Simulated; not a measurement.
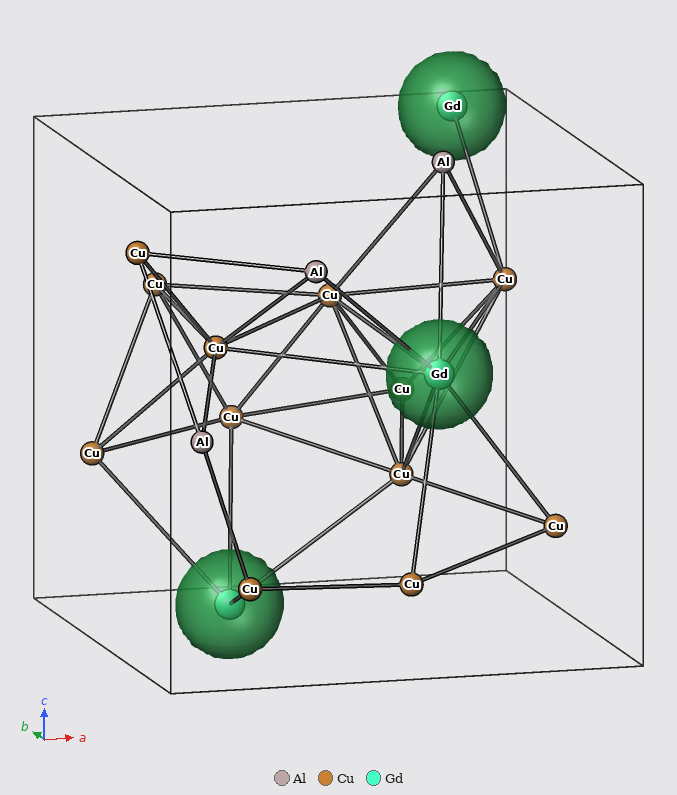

GdAlCu4 (amorphous cell). Isosurface of the spin density (up minus down) at +0.8 e/Å³ (green), seen slightly off an axis. Sticks mark near contacts.

Not relaxed (largest force 0.9 eV/Å); spin-polarised.

Theory: DFT PBE, scalar-relativistic, plane waves, PAW.

```cif
data_structure
_symmetry_space_group_name_H-M 'P 1'
_symmetry_Int_Tables_number 1
_cell_length_a 6.7034
_cell_length_b 6.7034
_cell_length_c 6.7034
_cell_angle_alpha 90.000
_cell_angle_beta 90.000
_cell_angle_gamma 90.000
_cell_volume 301.22
loop_
_atom_site_label
_atom_site_type_symbol
_atom_site_fract_x
_atom_site_fract_y
_atom_site_fract_z
_atom_site_occupancy
Al1 Al 0.08918 0.07944 0.50142 1
Al2 Al 0.70627 0.44613 0.97464 1
Al3 Al 0.33661 0.09962 0.83713 1
Cu1 Cu 0.19587 0.79093 0.68176 1
Cu2 Cu 0.38472 0.88484 0.37680 1
Cu3 Cu 0.02794 0.67048 0.36439 1
Cu4 Cu 0.22283 0.44076 0.61862 1
Cu5 Cu 0.00988 0.27666 0.85978 1
Cu6 Cu 0.89632 0.28089 0.24113 1
Cu7 Cu 0.21389 0.15934 0.17305 1
Cu8 Cu 0.88373 0.60810 0.68940 1
Cu9 Cu 0.55541 0.15772 0.16362 1
Cu10 Cu 0.65967 0.59105 0.30051 1
Cu11 Cu 0.53465 0.68146 0.66122 1
Cu12 Cu 0.75575 0.91627 0.40732 1
Gd1 Gd 0.29705 0.59420 0.05089 1
Gd2 Gd 0.85732 0.90301 0.99213 1
Gd3 Gd 0.64615 0.26764 0.57289 1
```

Question: Describe the spin distribution.

Answer: The largest spin moments sit on Gd: +6.9 μB (×3) in one cell of 18 atoms: parallel moments (a ferromagnetic arrangement) in this solution. The cell of the calculation (18 atoms) carries 21.7 μB of net spin moment.

Run time: the PBE single point behind this (18 atoms in its input) took 55 s on 8 threads of Arm Neoverse V1, with a peak memory of 2.8 GiB. Launch command: `dft run input.yaml --threads 8 --pin off --max-ram 14336MiB --backend cpu --events-out ev --progress --plain --runs-dir out`. The host was shared, and the program was a development build.
